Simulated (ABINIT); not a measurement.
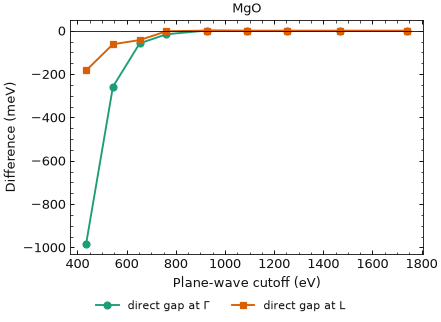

Gaps of MgO, space group P1, 2 atoms in the cell, atoms moved at random, drawn with an rms of 0.05 Å (a = 2.97 Å, b = 2.97 Å, c = 2.97 Å, α = 60.00°, β = 60.00°, γ = 60.00°) as the plane-wave cutoff is raised, all else fixed. The plot shows differences from the last run. In reduced coordinates of the cell that was run, L is (0.5, 0.5, 0.5). The cell is at 8 GPa in PBE. Method: PBE, SPMS NC PBE v1.0, no spin polarisation, no spin-orbit coupling, 8×8×8 k mesh (ABINIT).

Which plane-wave cutoff is enough for 10 meV?

Answer. The direct gap at Γ starts −982 meV from the last run and stays within 10 meV of it from 925.2 eV on. The direct gap at L starts −183 meV from the last run and stays within 10 meV of it from 761.9 eV on.

```
plane-wave cutoff  direct gap at Γ (eV)  direct gap at L (eV)
         435.4 eV                 3.916                 8.491
         544.2 eV                 4.640                 8.612
         653.1 eV                 4.840                 8.631
         761.9 eV                 4.882                 8.672
         925.2 eV                 4.899                 8.675
          1088 eV                 4.898                 8.674
          1252 eV                 4.898                 8.674
          1469 eV                 4.898                 8.674
          1742 eV                 4.898                 8.674
```

LDA, GGA and most meta-GGA functionals understate gaps. The cell is a database's computed one.

Cost: 9 timed runs behind this (PBE single point; inputs of 2 atoms) needed 35 s to 5 min of wall time each (median 95 s), on one thread of Arm Neoverse V1. Launch command: `abinit run.abi > log 2>&1`. The hosts were shared with other jobs, which can slow a run.
